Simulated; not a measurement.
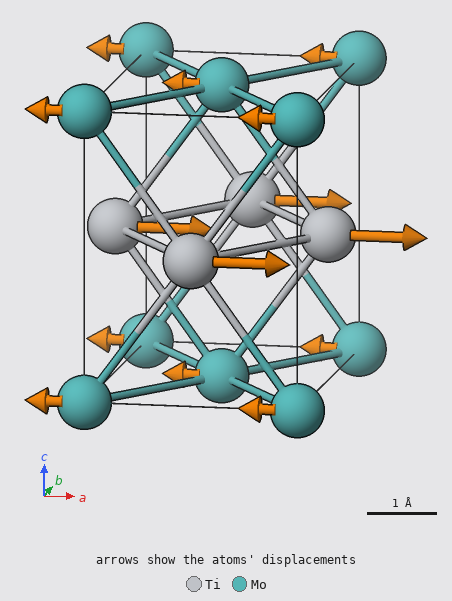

One vibrational mode of a crystal of TiMo at the zone centre. The orange arrows give the relative displacements of the atoms. A ball-and-stick model of the conventional cell (2 times the calculation's cell), seen slightly off an axis. Lengths and directions refer to the drawn axes.

Level of theory: DFT PBE, scalar-relativistic, plane waves, PAW.

Input
```yaml
crystal:
  lattice:
    - [1.5892771369, -2.3181502461, 0.0]
    - [1.5892771369, 2.3181502461, 0.0]
    - [0.0, 0.0, 4.3456549887]
  atoms:
    - { symbol: Ti, position: [0.5, 0.5, 0.5] }
    - { symbol: Mo, position: [0.0, 0.0, 0.0] }
basis:
  ecutwfc: 420
kpoints:
  mp_grid: { grid: [20, 20, 14] }
hamiltonian:
  xc: pbe
scf:
  occupations: { method: fermi_dirac, width: 0.15 }
output:
  eigenvalues: true
phonons:
  method: dfpt
  eigenvectors: true
```

Command:
```bash
dft run input.yaml --threads 1 --pin off --max-ram 2560MiB --backend cpu --events-out ev --progress --plain --runs-dir out
```

The frequencies depend somewhat on the k-mesh and the smearing.

### Give the symmetry, activity and frequency of this mode.

This is the B₃u mode at 218 cm⁻¹, optical level 2 of 3, counted from below, infrared-active by symmetry. The Ti sublattice moves against the Mo sublattice, along a; the kinetic energy is shared as Ti 67 %, Mo 33 %. In this calculation the crystal has no gap, so free carriers would screen its infrared response.

Timing: the PBE phonon run behind this took 4.9 min on one thread of Intel Xeon at 2.7 GHz, with a peak memory of 1.6 GiB. The host was shared, and the program was a development build.
